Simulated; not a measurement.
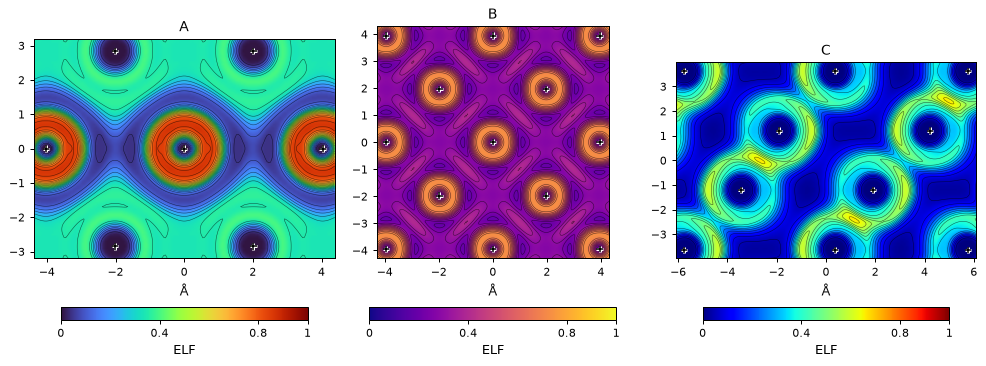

The ELF of 3 systems, each on a plane through atoms (crosses mark nuclei in the plane).

Theory: DFT PBEsol, scalar-relativistic, plane waves, PAW.

System 1: Sb, the (110) plane of the conventional cell. Space group R-3m; changed on purpose from its base cell (strain -0.025 along x and y, +0.025 along z, atoms carried along); computed pressure about 2 GPa in this cell.

```xyz
6
Lattice="4.1937 0.0000 0.0000 -2.0968 3.6318 0.0000 0.0000 0.0000 11.5128" Properties=species:S:1:pos:R:3 pbc="T T T"
Sb    0.0000    0.0000    2.6899
Sb    2.0969    1.2106    6.5274
Sb    0.0000    2.4212   10.3651
Sb    2.0969    1.2106    1.1477
Sb    0.0000    2.4212    4.9854
Sb    0.0000    0.0000    8.8229
```

System 2: SrTl, the (110) plane of the conventional cell. Space group Pm-3m; computed without spin polarisation.

```
Sr Tl
1.0
     4.03200    0.00000    0.00000
     0.00000    4.03200    0.00000
     0.00000    0.00000    4.03200
Sr Tl
1 1
Cartesian
  0.0000 0.0000 0.0000
  2.0160 2.0160 2.0160
```

System 3: Re, the (001) plane of the conventional cell. Space group Fm-3m; computed pressure about −19 GPa in this cell; computed without spin polarisation.

> Match each panel to its system.

Panel A is system 2, SrTl: the plane holds Sr and Tl. Sr–Tl (3.49 Å): the ELF is about 0.20 at the midpoint and 0.10 at its lowest between the atoms (no shared electron pair shows on this line). Panel B is system 3, Re: the plane holds Re. Re–Re (2.79 Å): the ELF is about 0.40 at the midpoint. Panel C is system 1, Sb: the plane holds Sb. Sb–Sb (2.87 Å): the ELF peaks at about 0.65 between the atoms.

Cost: 3 timed runs behind this (PBEsol single point) needed 5 to 12 s of wall time each, on one thread of Arm Neoverse V1 or Arm Neoverse V2. Launch command: `dft run input.yaml --threads 1 --pin off --max-ram 2560MiB --backend cpu --events-out ev --progress --plain --runs-dir out`. The hosts were shared, so the times are rough. The program was a development build.
